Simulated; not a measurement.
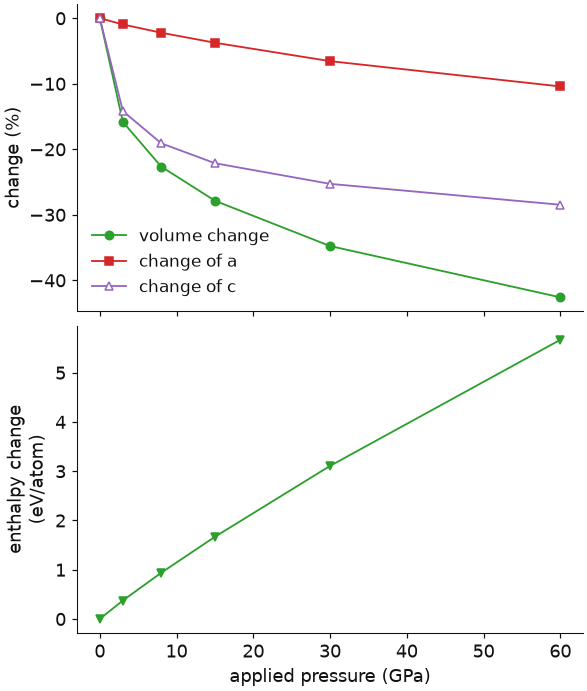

The figure shows the volume change, change of a, change of c and enthalpy change against applied pressure for TaS₂, space group P6_3/mmc (No. 194).

The given structure:
```
Ta S
1.0
     3.34024    0.00000    0.00000
    -1.67012    2.89273    0.00000
     0.00000    0.00000   13.94620
Ta S
2 4
Cartesian
  0.0000 0.0000 3.4866
  0.0000 0.0000 10.4597
  0.0000 1.9285 1.9232
  1.6701 0.9642 8.8963
  1.6701 0.9642 12.0230
  0.0000 1.9285 5.0499
```

Calculation: volume, enthalpy and cell of a crystal along a series of hydrostatic pressures at zero temperature, keeping its symmetry; changes are against the given cell; the k mesh follows the cell and the gap; plane waves with PAW datasets, Γ-centred k mesh; energies extrapolated to zero smearing. Level: PBE, no spin polarisation.

- wave cutoff: 420 eV
- occupations: Gaussian
- k mesh at zero pressure: 12×12×4
- smearing width at zero pressure: 0.1 eV

The change of b equals the change of a.

**What does the volume change do across the range?**

It falls from 0.00 % at applied pressure 0 GPa to −42.61 % at 60 GPa.

**Read off the course of the change of a.**

It falls from 0.00 % at applied pressure 0 GPa to −10.42 % at 60 GPa.

Caveats: weakly bound, no dispersion correction.

The computed values:

```json
{"applied pressure (GPa)": "0", "volume change (%)": "0.00", "change of a (%)": "0.00", "change of c (%)": "0.00", "enthalpy change (eV/atom)": "0.00"}
{"applied pressure (GPa)": "3", "volume change (%)": "-15.83", "change of a (%)": "-0.96", "change of c (%)": "-14.18", "enthalpy change (eV/atom)": "0.37"}
{"applied pressure (GPa)": "8", "volume change (%)": "-22.66", "change of a (%)": "-2.22", "change of c (%)": "-19.10", "enthalpy change (eV/atom)": "0.94"}
{"applied pressure (GPa)": "15", "volume change (%)": "-27.87", "change of a (%)": "-3.75", "change of c (%)": "-22.14", "enthalpy change (eV/atom)": "1.67"}
{"applied pressure (GPa)": "30", "volume change (%)": "-34.78", "change of a (%)": "-6.56", "change of c (%)": "-25.29", "enthalpy change (eV/atom)": "3.11"}
{"applied pressure (GPa)": "60", "volume change (%)": "-42.61", "change of a (%)": "-10.42", "change of c (%)": "-28.48", "enthalpy change (eV/atom)": "5.67"}
```

Timing: 6 timed runs behind this (inputs of 6 atoms) needed 37 s to 2.8 min of wall time each (median 1.9 min), on one thread of AMD EPYC 7R43 (Zen 3) or Arm Neoverse N1. For example: PBE cell relaxation, 37 s. Launch command: `dft run input.yaml --threads 1 --pin off --max-ram 2560MiB --backend cpu --events-out ev --progress --plain --runs-dir out`. The hosts were shared, so the times are rough. The program was a development build.
